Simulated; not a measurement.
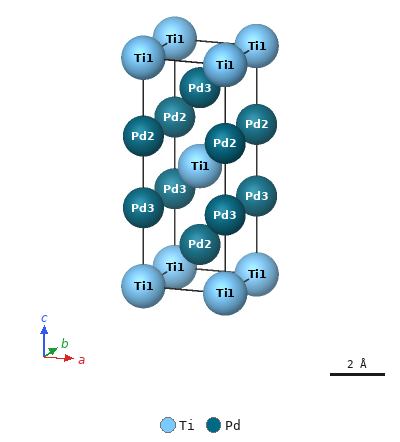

**Figure 1.** The input geometry of the first run (spheres-only view of the cell 2 times as large as that of the calculation, set on its symmetry axes, seen slightly off an axis; atoms are numbered from 1 in the order of the input).

**What a change does: single-point calculation on TiPd₂**

System: TiPd₂ (I4/mmm, 3 atoms in the cell).
Method of the first run: DFT LDA, scalar-relativistic, plane waves, PAW, no spin polarisation.

The structure derives from a Materials Project entry. Text and figures count atoms from 1; the logs count them from 0 in places.

**The input, the first run**
```yaml
crystal:
  lattice:
    - [0.0, -3.274796, 0.0]
    - [3.274796, 0.0, 0.0]
    - [-1.637398, 1.637398, 4.388233]
  atoms:
    - { symbol: Ti, position: [0.0, 0.0, 0.0] }
    - { symbol: Pd, position: [0.656865, 0.656865, 0.31373] }
    - { symbol: Pd, position: [0.343135, 0.343135, 0.68627] }
basis:
  ecutwfc: 420
  fft_grid_basis: typed
kpoints:
  mp_grid: { grid: [12, 12, 12] }
hamiltonian:
  xc: lda
  pseudopotentials: { kind: paw }
scf:
  occupations: { method: gaussian, width: 0.05 }
output:
  forces: true
  stress: true
  eigenvalues: true
  bader: true
  write_density: true
  volumetric_format: npy
  elf: true
```

Command:
```bash
dft run input.yaml --threads 1 --pin off --max-ram 2560MiB --backend cpu --events-out ev --progress --plain --runs-dir out
```

Hardware: 1 thread of Arm Neoverse V1, 112 GiB of memory available, shared host.

**Output, shortened to warnings, some set-up lines, iterations and results (the first run)**
```
Basis set: ecut = 420 eV, 939 PW (Γ)
Symmetry: 16 space group operations
k-points: 163 of 1728
Initial density: superposition of atomic densities (neutral atoms: chi_scale 0, normalization atom), corrected by the library's trained network
[...]
SCF iter   1: F=—  HF=-16141.293577 eV  |F-HF|=—  |Δ(HF+E_count)|=         —  Δρ=1.30e-2  dr2=8.98e-2  ethr=1.77e-3  ⟨swp⟩=5.5  Hψ=17082  notcnv=0
SCF iter   2: F=—  HF=-16141.283662 eV  |F-HF|=—  |Δ(HF+E_count)|=   9.91e-3  Δρ=5.42e-3  dr2=1.61e-2  ethr=1.87e-4  ⟨swp⟩=2.0  Hψ=6695  notcnv=0  defer=130
SCF iter   3: F=—  HF=-16141.281736 eV  |F-HF|=—  |Δ(HF+E_count)|=   1.93e-3  Δρ=1.22e-3  dr2=1.06e-3  ethr=3.34e-5  ⟨swp⟩=1.3  Hψ=4662  notcnv=0  defer=130
SCF iter   4: F=—  HF=-16141.281630 eV  |F-HF|=—  |Δ(HF+E_count)|=   1.06e-4  Δρ=2.38e-4  dr2=3.18e-5  ethr=2.21e-6  ⟨swp⟩=1.9  Hψ=5150  notcnv=0  defer=130
SCF iter   5: F=—  HF=-16141.281622 eV  |F-HF|=—  |Δ(HF+E_count)|=   8.04e-6  Δρ=4.62e-5  dr2=8.77e-7  ethr=6.62e-8  ⟨swp⟩=2.0  Hψ=6512  notcnv=0  defer=130
SCF iter   6: F=-16141.281622 eV  HF=-16141.281622 eV  |F-HF|=9.42e-9  |Δ(HF+E_count)|=   7.09e-8  Δρ=7.59e-6  dr2=2.50e-8  ethr=2.08e-10  ⟨swp⟩=6.6  Hψ=18348  notcnv=0
SCF 1 converged in 6 iterations: F = -16141.281622 eV  dr2 = 2.50e-8
SCF converged after 6 iterations
Free energy (F): -16141.281622 eV
Harris-Foulkes:  -16141.281622 eV  (|F-HF|=9.42e-9)
Internal energy: -16141.279266 eV  (E = F + TS)
E sigma→0 (E₀):  -16141.280444 eV
Entropy (-TS):   -0.002356 eV (-0.785 meV/atom)
Fermi energy:    17.197336 eV
--- Per-component energies (eV) ---
  E_band       = -494.049115
  E_kinetic    = 1298.216359
  E_local      = -4598.427610  (includes V_loc(G=0)·N_el)
  E_nonlocal   = 454.218456
  E_hartree    = 1865.438078
  E_xc         = -432.655795
  E_vxc        = -545.111125  (∫ρ·V_xc dr)
  E_paw        = -8243.133488  (= ΣΔE_a)
  E_vpaw       = -833.815915  (= ΣTr[D̂ρ^β])
  E_aug_tail   = 0.000510  (compensation charges beyond the density's cutoff)
  E_ewald      = -6486.623194
  E_core_change = 1.687418  (= ΣΔE_core)
  E_smearing   = -0.002356  (= −TS)
  E_closure    = -0.000000  (closes the sum)
  Σ components = -16141.281622   (vs F -16141.281622, Δ=0.00e0)
--- Forces (eV/Å), atoms counted from 1 ---
  atom   1  Ti     0.00000000     0.00000000     0.00000000
  atom   2  Pd     0.00000000     0.00000000    -0.16062356
  atom   3  Pd    -0.00000000     0.00000000     0.16062356
  max |Σ_I F_I| component: 2.78e-17 eV/Å
--- Stress (GPa, compression-positive) ---
      -12.926895       0.000000      -0.000000
        0.000000     -12.926895       0.000000
       -0.000000       0.000000     -14.255270
  P = ⅓ Tr σ = -13.3697 GPa (-133.697 kbar)
--- Bader charges: 3 sites ---
  site symbol  charge [e]  shift [e]
     0     Ti      1.3969     0.0039
     1     Pd     -0.6986     0.0019
     2     Pd     -0.6984     0.0019
  estimated error of the sums over rays = 4.4e-4 e
```

The second run used a changed input.

**The two runs side by side**

| quantity | the first run | the second run |
| --- | --- | --- |
| outcome | converged | converged |
| free energy per atom (eV) | −5380.4272 | −5381.8552 |
| energy per atom, smearing taken to zero (eV) | −5380.4268 | −5381.8546 |
| gap on the mesh (eV) | 0.00 | 0.00 |
| pressure (GPa) | −13.37 | −12.44 |
| largest force (eV/Å) | 0.161 | 0.167 |
| SCF iterations | 6 | 6 |
| irreducible k-points | 163 | 163 |
| plane waves at Γ | 939 | 939 |
| wall time (shared host) | 30 s | 27 s |

What was changed in the input?

The change (lines with − go, lines with + come):
```diff
+total_charge: 0.25
-  elf: true
```

The total energies belong to different systems, so their difference says nothing on which is more stable or more accurate. The pressure goes from −13.37 to −12.44 GPa. A charged cell is computed with a uniform neutralising background, so its energy and pressure depend on the cell and aren't those of a real crystal. The number of SCF iterations is the same.

**Output, shortened to warnings, some set-up lines, iterations and results (the second run)**
```
Basis set: ecut = 420 eV, 939 PW (Γ)
Symmetry: 16 space group operations
k-points: 163 of 1728
Initial density: superposition of atomic densities (neutral atoms scaled as one to the charged cell's electrons: chi_scale 0, normalization atom), corrected by the library's trained network
[...]
SCF iter   1: F=—  HF=-16145.643006 eV  |F-HF|=—  |Δ(HF+E_count)|=         —  Δρ=2.98e-2  dr2=5.22e-1  ethr=1.77e-3  ⟨swp⟩=5.6  Hψ=17373  notcnv=0
SCF iter   2: F=—  HF=-16145.568822 eV  |F-HF|=—  |Δ(HF+E_count)|=   7.42e-2  Δρ=9.10e-3  dr2=5.61e-2  ethr=1.09e-3  ⟨swp⟩=2.0  Hψ=6694  notcnv=0  defer=138
SCF iter   3: F=—  HF=-16145.565280 eV  |F-HF|=—  |Δ(HF+E_count)|=   3.54e-3  Δρ=2.15e-3  dr2=2.08e-3  ethr=1.17e-4  ⟨swp⟩=2.0  Hψ=6832  notcnv=0  defer=139
SCF iter   4: F=—  HF=-16145.565495 eV  |F-HF|=—  |Δ(HF+E_count)|=   2.15e-4  Δρ=3.79e-4  dr2=7.74e-5  ethr=4.36e-6  ⟨swp⟩=2.5  Hψ=7484  notcnv=0  defer=139
SCF iter   5: F=—  HF=-16145.565481 eV  |F-HF|=—  |Δ(HF+E_count)|=   1.35e-5  Δρ=7.88e-5  dr2=2.58e-6  ethr=1.62e-7  ⟨swp⟩=1.9  Hψ=5568  notcnv=0  defer=139
SCF iter   6: F=-16145.565481 eV  HF=-16145.565481 eV  |F-HF|=2.31e-8  |Δ(HF+E_count)|=   1.56e-7  Δρ=1.56e-5  dr2=8.87e-8  ethr=2.09e-10  ⟨swp⟩=6.2  Hψ=20094  notcnv=0
SCF 1 converged in 6 iterations: F = -16145.565481 eV  dr2 = 8.87e-8
SCF converged after 6 iterations
Free energy (F): -16145.565481 eV
Harris-Foulkes:  -16145.565481 eV  (|F-HF|=2.31e-8)
Internal energy: -16145.562029 eV  (E = F + TS)
E sigma→0 (E₀):  -16145.563755 eV
Entropy (-TS):   -0.003452 eV (-1.151 meV/atom)
Fermi energy:    17.080192 eV
--- Per-component energies (eV) ---
  E_band       = -499.545435
  E_kinetic    = 1292.725805
  E_local      = -4597.176893  (includes V_loc(G=0)·N_el)
  E_nonlocal   = 452.611976
  E_hartree    = 1862.875550
  E_xc         = -429.880691
  E_vxc        = -541.484364  (∫ρ·V_xc dr)
  E_paw        = -8241.782510  (= ΣΔE_a)
  E_vpaw       = -831.966592  (= ΣTr[D̂ρ^β])
  E_aug_tail   = 0.000509  (compensation charges beyond the density's cutoff)
  E_ewald      = -6486.623194
  E_core_change = 1.687418  (= ΣΔE_core)
  E_smearing   = -0.003452  (= −TS)
  E_closure    = -0.000000  (closes the sum)
  E_deformation_potential = 5.865315  (in the stress; not in F)
  Σ components = -16145.565481   (vs F -16145.565481, Δ=0.00e0)
--- Forces (eV/Å), atoms counted from 1 ---
  atom   1  Ti     0.00000000    -0.00000000     0.00000000
  atom   2  Pd     0.00000000    -0.00000000    -0.16662706
  atom   3  Pd    -0.00000000    -0.00000000     0.16662706
  max |Σ_I F_I| component: 2.78e-17 eV/Å
--- Stress (GPa, compression-positive) ---
      -12.463448       0.000000      -0.000000
        0.000000     -12.463448       0.000000
       -0.000000       0.000000     -12.389567
  P = ⅓ Tr σ = -12.4388 GPa (-124.388 kbar)
--- Bader charges: 3 sites ---
  site symbol  charge [e]  shift [e]
     0     Ti      1.4590     0.0038
     1     Pd     -0.6046     0.0019
     2     Pd     -0.6044     0.0019
  estimated error of the sums over rays = 4.2e-4 e
```

For the first run: The cell is under a tension of 13.4 GPa at this level, so it is not at its equilibrium volume.
